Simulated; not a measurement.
## Two runs on Hf2S

System: Hf2S (P6₃/mmc, 6 atoms in the cell).
Method of the first run: DFT PBEsol, scalar-relativistic, plane waves, PAW, no spin polarisation.

The structure derives from a Materials Project entry. Text and figures count atoms from 1; the logs count them from 0 in places.

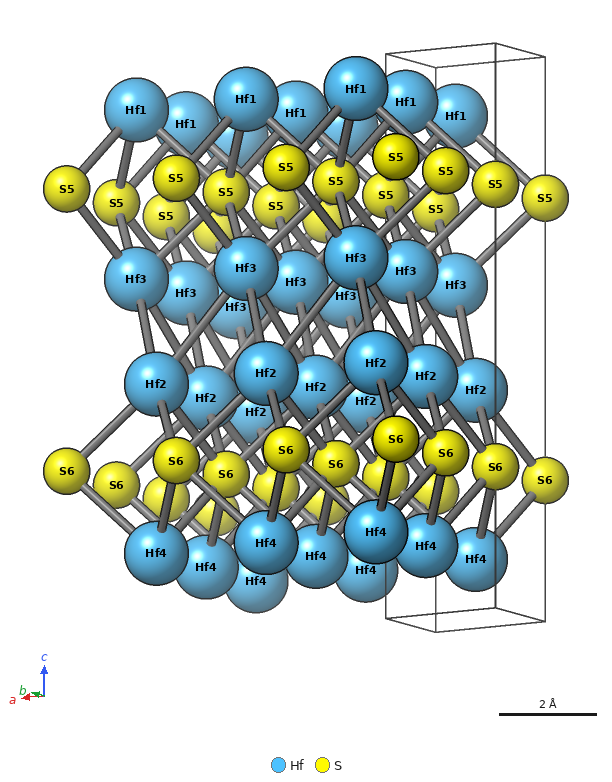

The input geometry (ball-and-stick view of the cell of the calculation, repeated 3 × 3 × 1, seen at an oblique angle; atoms are numbered from 1 in the order of the input). An atom can appear more than once, as a periodic image. Near neighbours in the periodic cell (some may lie outside the picture): Hf has 3 Hf at 3.05 Å and 3 S at 2.62 Å; S has 6 Hf at 2.62 Å.

Input, the first run:
```yaml
crystal:
  lattice:
    - [3.3742737662, 0.0, 0.0]
    - [-1.6871368831, 2.9222068008, 0.0]
    - [0.0, 0.0, 11.71740703]
  atoms:
    - { symbol: Hf, position: [0.66666667, 0.33333333, 0.89981164] }
    - { symbol: Hf, position: [0.33333333, 0.66666667, 0.39981164] }
    - { symbol: Hf, position: [0.66666667, 0.33333333, 0.60018836] }
    - { symbol: Hf, position: [0.33333333, 0.66666667, 0.10018836] }
    - { symbol: S, position: [0.0, 0.0, 0.75] }
    - { symbol: S, position: [0.0, 0.0, 0.25] }
basis:
  ecutwfc: 420
kpoints:
  mp_grid: { grid: [12, 12, 4] }
hamiltonian:
  xc: pbesol
scf:
  occupations: { method: gaussian, width: 0.1 }
output:
  forces: true
  stress: true
  eigenvalues: true
  populations: true
```

Launched with:
```bash
dft run input.yaml --threads 1 --pin off --max-ram 2560MiB --backend cpu --events-out ev --progress --plain --runs-dir out
```

Hardware: 1 thread of Intel Xeon @ 2.70GHz, 189 GiB of memory available, shared host.

Output, shortened to warnings, some set-up lines, iterations and results (the first run):
```
Basis set: ecut = 420 eV, 2271 PW (Γ), exchange–correlation on 48×48×160 points (8 copies of the dense FFT grid, shifted against one another)
Symmetry: 24 space group operations
k-points: 57 of 576
Initial density: superposition of atomic densities (neutral atoms: chi_scale 0, normalization atom), corrected by the library's trained network
[...]
SCF iter   1: F=—  HF=-64168.519206 eV  |F-HF|=—  |Δ(HF+E_count)|=         —  Δρ=5.09e-3  dr2=5.34e-2  ethr=1.77e-3  ⟨swp⟩=5.1  Hψ=12821  notcnv=0  defer=15
SCF iter   2: F=—  HF=-64168.515662 eV  |F-HF|=—  |Δ(HF+E_count)|=   3.54e-3  Δρ=3.23e-3  dr2=2.48e-2  ethr=4.60e-5  ⟨swp⟩=1.5  Hψ=4654  notcnv=0  defer=21
SCF iter   3: F=—  HF=-64168.511242 eV  |F-HF|=—  |Δ(HF+E_count)|=   4.42e-3  Δρ=6.96e-4  dr2=1.33e-3  ethr=2.14e-5  ⟨swp⟩=2.0  Hψ=5517  notcnv=0  defer=21
SCF iter   4: F=—  HF=-64168.510970 eV  |F-HF|=—  |Δ(HF+E_count)|=   2.71e-4  Δρ=4.20e-4  dr2=3.92e-4  ethr=1.15e-6  ⟨swp⟩=2.0  Hψ=5981  notcnv=0  defer=21
SCF iter   5: F=—  HF=-64168.510794 eV  |F-HF|=—  |Δ(HF+E_count)|=   1.76e-4  Δρ=1.92e-4  dr2=4.11e-5  ethr=3.38e-7  ⟨swp⟩=2.0  Hψ=6145  notcnv=0  defer=21
SCF iter   6: F=—  HF=-64168.510838 eV  |F-HF|=—  |Δ(HF+E_count)|=   4.41e-5  Δρ=5.96e-5  dr2=6.91e-6  ethr=3.54e-8  ⟨swp⟩=2.0  Hψ=3908  notcnv=0  defer=21
SCF iter   7: F=—  HF=-64168.510837 eV  |F-HF|=—  |Δ(HF+E_count)|=   5.89e-7  Δρ=1.24e-5  dr2=2.53e-7  ethr=5.96e-9  ⟨swp⟩=2.0  Hψ=6095  notcnv=0  defer=21
SCF iter   8: F=-64168.510837 eV  HF=-64168.510837 eV  |F-HF|=8.11e-9  |Δ(HF+E_count)|=   7.00e-9  Δρ=2.64e-6  dr2=1.34e-8  ethr=8.62e-11  ⟨swp⟩=9.0  Hψ=17618  notcnv=0
SCF 1 converged in 8 iterations: F = -64168.510837 eV  dr2 = 1.34e-8
SCF converged after 8 iterations
Free energy (F): -64168.510837 eV
Harris-Foulkes:  -64168.510837 eV  (|F-HF|=8.11e-9)
Internal energy: -64168.495538 eV  (E = F + TS)
E sigma→0 (E₀):  -64168.503188 eV
Entropy (-TS):   -0.015299 eV (-2.550 meV/atom)
Fermi energy:    18.333930 eV
--- Per-component energies (eV) ---
  E_band       = 64.685284
  E_kinetic    = 1911.814490
  E_local      = -22284.424765  (includes V_loc(G=0)·N_el)
  E_nonlocal   = -4898.875610
  E_hartree    = 10452.879826
  E_xc         = -1385.180289
  E_vxc        = -1241.591393  (∫ρ·V_xc dr)
  E_paw        = -28395.617062  (= ΣΔE_a)
  E_vpaw       = 5672.010786  (= ΣTr[D̂ρ^β])
  E_aug_tail   = -0.000002  (compensation charges beyond the density's cutoff)
  E_ewald      = -19574.220391
  E_core_change = 5.128265  (= ΣΔE_core)
  E_smearing   = -0.015299  (= −TS)
  E_closure    = 0.000000  (closes the sum)
  Σ components = -64168.510837   (vs F -64168.510837, Δ=0.00e0)
--- Forces (eV/Å), atoms counted from 1 ---
  atom   1  Hf     0.00000000     0.00000000    -0.19539549
  atom   2  Hf     0.00000000    -0.00000000    -0.19539549
  atom   3  Hf    -0.00000000     0.00000000     0.19539549
  atom   4  Hf     0.00000000    -0.00000000     0.19539549
  atom   5  S      0.00000000     0.00000000     0.00000000
  atom   6  S      0.00000000    -0.00000000     0.00000000
  max |Σ_I F_I| component: 6.48e-17 eV/Å
--- Stress (GPa, compression-positive) ---
       -2.979275       0.000000       0.000000
        0.000000      -2.979275      -0.000000
        0.000000      -0.000000      -2.548851
  P = ⅓ Tr σ = -2.8358 GPa (-28.358 kbar)
--- Löwdin populations: 6 sites ---
  site symbol       q [e]
     0     Hf     25.8133
     1     Hf     25.8133
     2     Hf     25.8133
     3     Hf     25.8133
     4      S      6.1255
     5      S      6.1255
  spilling = 0.004274 (of n_electrons = 116.000000)
```

The second run used a changed input.

The two runs side by side:

```tsv
quantity	the first run	the second run
outcome	converged	converged
free energy per atom (eV)	−10694.7518	−10694.7546
energy per atom, smearing taken to zero (eV)	−10694.7505	−10694.7535
gap on the mesh (eV)	0.00	0.00
pressure (GPa)	−2.84	−2.91
largest force (eV/Å)	0.195	0.242
SCF iterations	8	8
irreducible k-points	57	14
plane waves at Γ	2271	2271
wall time (shared host)	31 s	9.5 s
```

What was changed in the input?

The change (lines with − go, lines with + come):
```diff
-  mp_grid: { grid: [12, 12, 4] }
+  mp_grid: { grid: [6, 6, 2] }
-  populations: true
```

The free energy of the second run is 2.8 meV per atom lower, which measures how much it depends on this numerical setting. The largest force goes from 0.195 to 0.242 eV/Å. The number of SCF iterations is the same. The irreducible k-points go from 57 to 14. On the same kind of shared host the second run took about 0.31 times as long.

Output, shortened to warnings, some set-up lines, iterations and results (the second run):
```
Basis set: ecut = 420 eV, 2271 PW (Γ), exchange–correlation on 48×48×160 points (8 copies of the dense FFT grid, shifted against one another)
Symmetry: 24 space group operations
k-points: 14 of 72
Initial density: superposition of atomic densities (neutral atoms: chi_scale 0, normalization atom), corrected by the library's trained network
[...]
SCF iter   1: F=—  HF=-64168.536630 eV  |F-HF|=—  |Δ(HF+E_count)|=         —  Δρ=5.27e-3  dr2=5.49e-2  ethr=1.77e-3  ⟨swp⟩=5.0  Hψ=3147  notcnv=0  defer=2
SCF iter   2: F=—  HF=-64168.532924 eV  |F-HF|=—  |Δ(HF+E_count)|=   3.71e-3  Δρ=3.37e-3  dr2=2.58e-2  ethr=4.74e-5  ⟨swp⟩=1.4  Hψ=1140  notcnv=0  defer=3
SCF iter   3: F=—  HF=-64168.528234 eV  |F-HF|=—  |Δ(HF+E_count)|=   4.69e-3  Δρ=7.29e-4  dr2=1.38e-3  ethr=2.23e-5  ⟨swp⟩=2.0  Hψ=1339  notcnv=0  defer=3
SCF iter   4: F=—  HF=-64168.527939 eV  |F-HF|=—  |Δ(HF+E_count)|=   2.95e-4  Δρ=4.40e-4  dr2=4.22e-4  ethr=1.19e-6  ⟨swp⟩=2.0  Hψ=1471  notcnv=0  defer=3
SCF iter   5: F=—  HF=-64168.527758 eV  |F-HF|=—  |Δ(HF+E_count)|=   1.81e-4  Δρ=1.97e-4  dr2=4.62e-5  ethr=3.64e-7  ⟨swp⟩=2.0  Hψ=1498  notcnv=0  defer=3
SCF iter   6: F=—  HF=-64168.527794 eV  |F-HF|=—  |Δ(HF+E_count)|=   3.58e-5  Δρ=6.11e-5  dr2=7.78e-6  ethr=3.98e-8  ⟨swp⟩=2.0  Hψ=957  notcnv=0  defer=3
SCF iter   7: F=—  HF=-64168.527793 eV  |F-HF|=—  |Δ(HF+E_count)|=   8.31e-7  Δρ=1.31e-5  dr2=3.08e-7  ethr=6.71e-9  ⟨swp⟩=2.0  Hψ=1489  notcnv=0  defer=3
SCF iter   8: F=-64168.527793 eV  HF=-64168.527793 eV  |F-HF|=9.36e-9  |Δ(HF+E_count)|=   1.42e-8  Δρ=2.82e-6  dr2=1.55e-8  ethr=8.62e-11  ⟨swp⟩=8.6  Hψ=4361  notcnv=0
SCF 1 converged in 8 iterations: F = -64168.527793 eV  dr2 = 1.55e-8
SCF converged after 8 iterations
Free energy (F): -64168.527793 eV
Harris-Foulkes:  -64168.527793 eV  (|F-HF|=9.36e-9)
Internal energy: -64168.513706 eV  (E = F + TS)
E sigma→0 (E₀):  -64168.520749 eV
Entropy (-TS):   -0.014087 eV (-2.348 meV/atom)
Fermi energy:    18.256693 eV
--- Per-component energies (eV) ---
  E_band       = 64.708390
  E_kinetic    = 1911.770555
  E_local      = -22284.433532  (includes V_loc(G=0)·N_el)
  E_nonlocal   = -4898.884621
  E_hartree    = 10452.881511
  E_xc         = -1385.168365
  E_vxc        = -1241.579077  (∫ρ·V_xc dr)
  E_paw        = -28395.587126  (= ΣΔE_a)
  E_vpaw       = 5672.080505  (= ΣTr[D̂ρ^β])
  E_aug_tail   = -0.000002  (compensation charges beyond the density's cutoff)
  E_ewald      = -19574.220391
  E_core_change = 5.128265  (= ΣΔE_core)
  E_smearing   = -0.014087  (= −TS)
  E_closure    = 0.000000  (closes the sum)
  Σ components = -64168.527793   (vs F -64168.527793, Δ=0.00e0)
--- Forces (eV/Å), atoms counted from 1 ---
  atom   1  Hf    -0.00000000    -0.00000000    -0.24160287
  atom   2  Hf     0.00000000     0.00000000    -0.24160287
  atom   3  Hf    -0.00000000    -0.00000000     0.24160287
  atom   4  Hf     0.00000000     0.00000000     0.24160287
  atom   5  S     -0.00000000     0.00000000     0.00000000
  atom   6  S      0.00000000    -0.00000000     0.00000000
  max |Σ_I F_I| component: 2.78e-17 eV/Å
--- Stress (GPa, compression-positive) ---
       -2.856699       0.000000       0.000000
        0.000000      -2.856699      -0.000000
        0.000000      -0.000000      -3.010265
  P = ⅓ Tr σ = -2.9079 GPa (-29.079 kbar)
```

For both runs: Spin–orbit coupling is left out, which matters for Hf.
